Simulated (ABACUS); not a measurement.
# Single-point calculation of MoTe₂ (part 2 of 3)

MoTe₂ (P2₁/m, 6 atoms in the cell); Kohn-Sham DFT of a periodic cell, PBE, PseudoDojo NC SR 0.4.1 PBE standard, no spin polarisation (ABACUS 3.10.1); cutoff 1129.27 eV, 4×8×1 k-mesh, fermi-dirac of 0.05 eV. The structure derives from a Materials Project entry.

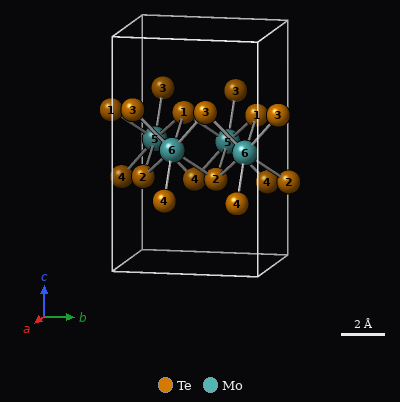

Figure 1. The input geometry (ball-and-stick view of the 1 × 2 repeat of the cell, with the vacuum cut short, seen slightly off an axis; bonded neighbours outside the cell are drawn too; atoms are numbered from 1 in the order of the input).

**What the program printed, continued**
```
----------------------------------------------------------
 E_KohnSham     -1120.0865914563     -15239.5598972032
 E_Harris       -1119.4749751922     -15231.2384310229
 E_Fermi        -0.1038355293        -1.4127548537
----------------------------------------------------------

 PW ALGORITHM --------------- ION=   1  ELEC=  10--------------------------------

 Density error is 1.03161044881e-05
                          Error Threshold = 3.63301052775e-08
----------------------------------------------------------
     Energy           Rydberg                 eV
----------------------------------------------------------
 E_KohnSham     -1120.0866103778     -15239.5601546446
 E_Harris       -1119.7644955904     -15235.1775581247
 E_Fermi        -0.1014338689        -1.3800785869
----------------------------------------------------------

 PW ALGORITHM --------------- ION=   1  ELEC=  11--------------------------------

 Density error is 4.31497750368e-06
                          Error Threshold = 1.12131570523e-08
----------------------------------------------------------
     Energy           Rydberg                 eV
----------------------------------------------------------
 E_KohnSham     -1120.0866216239     -15239.5603076546
 E_Harris       -1119.8849283085     -15236.8161293165
 E_Fermi        -0.1003664560        -1.3655556897
----------------------------------------------------------

 PW ALGORITHM --------------- ION=   1  ELEC=  12--------------------------------

 Density error is 1.52910791677e-06
                          Error Threshold = 4.69019293878e-09
----------------------------------------------------------
     Energy           Rydberg                 eV
----------------------------------------------------------
 E_KohnSham     -1120.0866290046     -15239.5604080748
 E_Harris       -1119.9751657285     -15238.0438724026
 E_Fermi        -0.0995505781        -1.3544551011
----------------------------------------------------------

 PW ALGORITHM --------------- ION=   1  ELEC=  13--------------------------------

 Density error is 4.97780043943e-07
                          Error Threshold = 1.66207382257e-09
----------------------------------------------------------
     Energy           Rydberg                 eV
----------------------------------------------------------
 E_KohnSham     -1120.0866323497     -15239.5604535871
 E_Harris       -1120.0319308136     -15238.8162010064
 E_Fermi        -0.0990566318        -1.3477346165
----------------------------------------------------------

 PW ALGORITHM --------------- ION=   1  ELEC=  14--------------------------------

 Density error is 1.52351806289e-07
                          Error Threshold = 5.41065265155e-10
----------------------------------------------------------
     Energy           Rydberg                 eV
----------------------------------------------------------
 E_KohnSham     -1120.0866334165     -15239.5604681013
 E_Harris       -1120.0623231133     -15239.2297094582
 E_Fermi        -0.0987633342        -1.3437440989
----------------------------------------------------------

 PW ALGORITHM --------------- ION=   1  ELEC=  15--------------------------------

 Density error is 6.64793945597e-08
                          Error Threshold = 1.65599789444e-10
----------------------------------------------------------
     Energy           Rydberg                 eV
----------------------------------------------------------
 E_KohnSham     -1120.0866340177     -15239.5604762817
 E_Harris       -1120.0708746672     -15239.3460593178
 E_Fermi        -0.0987035726        -1.3429310008
----------------------------------------------------------

 PW ALGORITHM --------------- ION=   1  ELEC=  16--------------------------------

 Density error is 1.73340172524e-08
                          Error Threshold = 7.22602114779e-11
----------------------------------------------------------
     Energy           Rydberg                 eV
----------------------------------------------------------
 E_KohnSham     -1120.0866342585     -15239.5604795575
 E_Harris       -1120.0807620986     -15239.4805847240
 E_Fermi        -0.0985923694        -1.3414180035
----------------------------------------------------------

 PW ALGORITHM --------------- ION=   1  ELEC=  17--------------------------------

 Density error is 4.2671748133e-09
                          Error Threshold = 1.88413231004e-11
----------------------------------------------------------
     Energy           Rydberg                 eV
----------------------------------------------------------
 E_KohnSham     -1120.0866343593     -15239.5604809294
 E_KS(sigma->0) -1120.0863208566     -15239.5562155062
 E_Harris       -1120.0834325295     -15239.5169177992
 E_band         -178.2788693161      -2425.6084556961
 E_one_elec     -11482.9674376942    -156233.7871011007
 E_Hartree      5734.0486628157      78015.7344235746
 E_xc           -238.4190542697      -3243.8576498398
 E_Ewald        4867.2518217943      66222.3583772829
 E_entropy(-TS) -0.0006270054        -0.0085308464
 E_descf        0.0000000000         0.0000000000
 E_exx          0.0000000000         0.0000000000
 E_Fermi        -0.0985767516        -1.3412055124
----------------------------------------------------------

 charge density convergence is achieved
 final etot is -15239.560481 eV
 EFERMI = -1.3412055124 eV

 STATE ENERGY(eV) AND OCCUPATIONS    NSPIN == 1
 1/4 kpoint (Cartesian) = 0.0000 0.0000 0.0000 (69101 pws)
       1       -62.3734      0.0625000
       2       -62.3163      0.0625000
       3       -38.2895      0.0625000
       4       -38.2824      0.0625000
       5       -38.2726      0.0625000
       6       -38.2725      0.0625000
       7       -38.2471      0.0625000
       8       -38.2406      0.0625000
       9       -38.2291      0.0625000
      10       -38.2152      0.0625000
      11       -38.2083      0.0625000
      12       -38.2059      0.0625000
      13       -38.1164      0.0625000
      14       -38.1137      0.0625000
      15       -38.1029      0.0625000
      16       -38.1007      0.0625000
      17       -38.0529      0.0625000
      18       -38.0422      0.0625000
      19       -38.0101      0.0625000
      20       -38.0026      0.0625000
      21       -37.9946      0.0625000
      22       -37.9903      0.0625000
      23       -36.6074      0.0625000
      24       -36.5435      0.0625000
      25       -36.4998      0.0625000
      26       -36.3872      0.0625000
      27       -36.3277      0.0625000
      28       -36.1834      0.0625000
      29       -14.1355      0.0625000
      30       -13.1791      0.0625000
      31       -12.3746      0.0625000
      32       -12.1553      0.0625000
      33       -6.91452      0.0625000
      34       -6.25161      0.0625000
      35       -5.94589      0.0625000
      36       -5.22713      0.0625000
      37       -4.02062      0.0625000
      38       -3.78075      0.0625000
      39       -3.66792      0.0625000
      40       -3.25875      0.0625000
      41       -2.99151      0.0625000
      42       -2.61872      0.0625000
      43       -2.27241      0.0625000
      44       -1.92763      0.0624995
      45       -1.63486      0.0623246
      46       -1.16617     0.00183070
      47      -0.692872    1.46057e-07
      48      -0.262377    2.66251e-11
      49       0.373522    7.97890e-17
      50       0.787025    2.04313e-20
      51       0.911968    1.67905e-21
      52        1.92531    2.65004e-30
      53        2.05225    2.09250e-31
      54        2.06446    1.63915e-31
      55        2.58811    4.63694e-36
      56        2.88112    1.32203e-38

 2/4 kpoint (Cartesian) = 0.039298 0.0000 9.3142e-05 (69164 pws)
       1       -62.3734       0.125000
       2       -62.3164       0.125000
       3       -38.2894       0.125000
       4       -38.2823       0.125000
       5       -38.2727       0.125000
       6       -38.2722       0.125000
       7       -38.2470       0.125000
       8       -38.2407       0.125000
       9       -38.2292       0.125000
      10       -38.2152       0.125000
      11       -38.2084       0.125000
      12       -38.2059       0.125000
      13       -38.1166       0.125000
      14       -38.1138       0.125000
      15       -38.1031       0.125000
      16       -38.1007       0.125000
      17       -38.0529       0.125000
      18       -38.0422       0.125000
      19       -38.0108       0.125000
      20       -38.0028       0.125000
      21       -37.9946       0.125000
      22       -37.9901       0.125000
      23       -36.5982       0.125000
      24       -36.5426       0.125000
      25       -36.5002       0.125000
      26       -36.3880       0.125000
      27       -36.3289       0.125000
      28       -36.1904       0.125000
      29       -13.9480       0.125000
      30       -13.1113       0.125000
      31       -12.7218       0.125000
      32       -12.2468       0.125000
      33       -6.66680       0.125000
      34       -6.00097       0.125000
      35       -5.60502       0.125000
      36       -5.10298       0.125000
      37       -4.34649       0.125000
      38       -3.71793       0.125000
      39       -3.53505       0.125000
      40       -3.40283       0.125000
      41       -3.22575       0.125000
      42       -2.48001       0.125000
      43       -2.36974       0.125000
      44       -2.04227       0.125000
      45       -1.76566       0.124974
      46       -1.56313       0.123541
      47      -0.978526    8.83911e-05
      48      -0.250466    4.19629e-11
      49       0.180362    7.59874e-15
      50       0.629553    9.53046e-19
      51        1.17722    1.66782e-23
      52        1.75282    1.66946e-28
      53        1.95272    3.06364e-30
      54        2.23394    1.10559e-32
      55        2.79801    1.39360e-37
      56        3.17029    8.13834e-41

 3/4 kpoint (Cartesian) = 0.078596 0.0000 0.00018628 (69088 pws)
       1       -62.3733      0.0625000
       2       -62.3164      0.0625000
       3       -38.2894      0.0625000
       4       -38.2823      0.0625000
       5       -38.2727      0.0625000
       6       -38.2721      0.0625000
       7       -38.2469      0.0625000
       8       -38.2407      0.0625000
       9       -38.2293      0.0625000
      10       -38.2152      0.0625000
      11       -38.2084      0.0625000
      12       -38.2060      0.0625000
      13       -38.1167      0.0625000
      14       -38.1139      0.0625000
      15       -38.1033      0.0625000
      16       -38.1007      0.0625000
      17       -38.0529      0.0625000
      18       -38.0422      0.0625000
      19       -38.0115      0.0625000
      20       -38.0030      0.0625000
      21       -37.9947      0.0625000
      22       -37.9899      0.0625000
      23       -36.5883      0.0625000
      24       -36.5418      0.0625000
      25       -36.5009      0.0625000
      26       -36.3889      0.0625000
      27       -36.3302      0.0625000
      28       -36.1976      0.0625000
      29       -13.4941      0.0625000
      30       -13.3861      0.0625000
      31       -12.9191      0.0625000
      32       -12.3989      0.0625000
      33       -6.14978      0.0625000
      34       -5.92803      0.0625000
      35       -5.70325      0.0625000
      36       -4.66092      0.0625000
      37       -4.26527      0.0625000
      38       -3.63833      0.0625000
      39       -3.49003      0.0625000
      40       -3.46215      0.0625000
      41       -3.37418      0.0625000
      42       -2.63330      0.0625000
      43       -2.57889      0.0625000
      44       -2.14005      0.0625000
      45       -2.10714      0.0625000
      46       -1.99077      0.0624999
      47       -1.22447     0.00551804
      48      -0.263706    2.73425e-11
      49       0.126949    1.10573e-14
      50       0.485344    8.52445e-18
      51        1.48313    1.83651e-26
      52        1.51312    1.00812e-26
      53        1.83975    1.46710e-29
      54        2.32579    8.80564e-34
      55        3.19795    2.34032e-41
      56        3.54144    2.43096e-44

 4/4 kpoint (Cartesian) = 0.0000 0.035915 0.0000 (69071 pws)
       1       -62.3705       0.125000
       2       -62.3177       0.125000
       3       -38.2868       0.125000
       4       -38.2792       0.125000
       5       -38.2740       0.125000
       6       -38.2730       0.125000
       7       -38.2482       0.125000
       8       -38.2421       0.125000
       9       -38.2283       0.125000
      10       -38.2155       0.125000
      11       -38.2085       0.125000
      12       -38.2062       0.125000
      13       -38.1132       0.125000
      14       -38.1107       0.125000
      15       -38.1044       0.125000
      16       -38.1022       0.125000
      17       -38.0536       0.125000
      18       -38.0438       0.125000
      19       -38.0100       0.125000
      20       -38.0028       0.125000
      21       -37.9941       0.125000
      22       -37.9900       0.125000
      23       -36.6060       0.125000
      24       -36.5623       0.125000
      25       -36.4910       0.125000
      26       -36.4017       0.125000
      27       -36.3194       0.125000
      28       -36.1851       0.125000
      29       -13.9629       0.125000
      30       -13.0709       0.125000
      31       -12.2968       0.125000
      32       -12.0463       0.125000
      33       -6.73896       0.125000
      34       -6.06686       0.125000
      35       -5.87923       0.125000
      36       -5.15956       0.125000
      37       -4.18609       0.125000
      38       -4.09071       0.125000
      39       -3.78322       0.125000
      40       -3.53254       0.125000
      41       -3.02740       0.125000
      42       -2.66404       0.125000
      43       -2.38758       0.125000
      44       -2.17588       0.125000
      45       -1.67327       0.124837
      46       -1.48672       0.118544
      47       -1.33663      0.0596396
      48     -0.0272975    4.83556e-13
      49       0.568169    3.25304e-18
      50       0.617261    1.21865e-18
      51       0.732846    1.20760e-19
      52        1.04028    2.57987e-22
      53        1.48351    3.64530e-26
      54        1.98618    1.56883e-30
      55        2.84585    5.35269e-38
      56        3.09629    3.57513e-40

------------------------------------------------------------------------------------------
 TOTAL-FORCE (eV/Angstrom)
------------------------------------------------------------------------------------------
                       Te1         0.0468019491         0.0000000000         0.1064631563
                       Te2        -0.0468019491         0.0000000000        -0.1064631563
                       Te3        -0.0203264702         0.0000000000         0.3364057381
                       Te4         0.0203264702         0.0000000000        -0.3364057381
                       Mo1         0.0665911080         0.0000000000         0.0235376347
                       Mo2        -0.0665911080         0.0000000000        -0.0235376347
------------------------------------------------------------------------------------------

----------------------------------------------------------------
 TOTAL-STRESS (KBAR)
----------------------------------------------------------------
         1.7047435595         0.0000000000         0.0838224714
         0.0000000000         0.8924019796         0.0000000000
         0.0838224714         0.0000000000         3.3335372472
----------------------------------------------------------------
 TOTAL-PRESSURE: 1.976894 KBAR

 --------------------------------------------
 !FINAL_ETOT_IS -15239.5604809293708968 eV
 --------------------------------------------
```

**Standard output**
```
ABACUS v3.10.1

               Atomic-orbital Based Ab-initio Computation at UStc

%%%%%%%%%%%%%%%%%%%%%%%%%%%%%%%%%%%%%%%%%%%%%%%%%%%%%%%%%%%%%%%%%%%%%%%%%%%%%%%%%%%%%%%%%%%%%%%%%%%%%%%%%
 Warning: the number of valence electrons in pseudopotential > 6 for Te: [Kr] 4d10 5s2 5p4
 Warning: the number of valence electrons in pseudopotential > 6 for Mo: [Kr] 4d5 5s1
 Pseudopotentials with additional electrons can yield (more) accurate outcomes, but may be less efficient.
 If you're confident that your chosen pseudopotential is appropriate, you can safely ignore this warning.
%%%%%%%%%%%%%%%%%%%%%%%%%%%%%%%%%%%%%%%%%%%%%%%%%%%%%%%%%%%%%%%%%%%%%%%%%%%%%%%%%%%%%%%%%%%%%%%%%%%%%%%%%

 UNIFORM GRID DIM        : 72 * 40 * 400
 UNIFORM GRID DIM(BIG)   : 72 * 40 * 400
 ---------------------------------------------------------
 Self-consistent calculations for electrons
 ---------------------------------------------------------
 SPIN    KPOINTS         PROCESSORS  THREADS
 1       15              4           4
 ---------------------------------------------------------
 Use plane wave basis
 ---------------------------------------------------------
 ELEMENT NATOM       XC
 Te      4
 Mo      2
 ---------------------------------------------------------
 Initial plane wave basis and FFT box
 ---------------------------------------------------------
 -------------------------------------------
 SELF-CONSISTENT :
 -------------------------------------------
 START CHARGE      : atomic
 ITER       ETOT/eV          EDIFF/eV         DRHO     TIME/s
 DA1     -1.52373058e+04   0.00000000e+00   4.3889e-01  85.81
 DA2     -1.52339713e+04   3.33451536e+00   2.7788e+00  48.01
 DA3     -1.52393208e+04  -5.34953150e+00   2.4695e-01  48.01
 DA4     -1.52395455e+04  -2.24621933e-01   7.4672e-03  37.81
 DA5     -1.52395596e+04  -1.41211021e-02   5.3252e-04  51.80
 DA6     -1.52395597e+04  -9.66232857e-05   2.1909e-04  47.40
 DA7     -1.52395594e+04   2.27273734e-04   1.4815e-04  42.03
 DA8     -1.52395595e+04  -7.80514630e-05   7.7465e-05  44.98
 DA9     -1.52395599e+04  -3.76924763e-04   3.3424e-05  43.27
 DA10    -1.52395602e+04  -2.57441396e-04   1.0316e-05  49.79
 DA11    -1.52395603e+04  -1.53010007e-04   4.3150e-06  46.20
 DA12    -1.52395604e+04  -1.00420235e-04   1.5291e-06  53.83
 DA13    -1.52395605e+04  -4.55123140e-05   4.9778e-07  52.10
 DA14    -1.52395605e+04  -1.45142368e-05   1.5235e-07  54.89
 DA15    -1.52395605e+04  -8.18040283e-06   6.6479e-08  54.63
 DA16    -1.52395605e+04  -3.27576144e-06   1.7334e-08  50.75
 DA17    -1.52395605e+04  -1.37186244e-06   4.2672e-09  56.92
----------------------------------------------------------------
 TOTAL-STRESS (KBAR)
----------------------------------------------------------------
         1.7047435595         0.0000000000         0.0838224714
         0.0000000000         0.8924019796         0.0000000000
         0.0838224714         0.0000000000         3.3335372472
----------------------------------------------------------------
 TOTAL-PRESSURE: 1.976894 KBAR
```

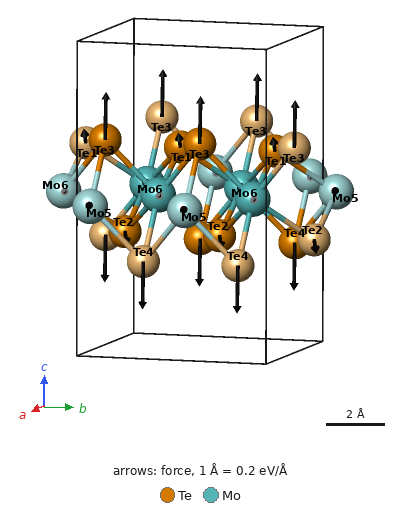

Figure 2. Forces on the atoms as black arrows (ball-and-stick view of the 1 × 2 repeat of the cell, with the vacuum cut short, seen slightly off an axis; neighbours outside the cell are drawn fainter; atoms are numbered from 1 in the order of the input). The largest act on Te3, Te4 (0.34 eV/Å); Te1, Te2 (0.12 eV/Å). The geometry is not a stationary point of this energy.

The run was set up as follows.

**Input file**
```
INPUT_PARAMETERS
suffix              Te2Mo
calculation         scf
basis_type          pw
pseudo_dir          ./
symmetry            1
dft_functional      pbe
ecutwfc             83
pseudo_rcut         7
nspin               1
nbands              56
ks_solver           dav
smearing_method     fd
smearing_sigma      0.00367493
scf_thr             1e-08
scf_nmax            100
mixing_type         broyden
mixing_beta         0.7
cal_force           1
cal_stress          1
kpar                4
```
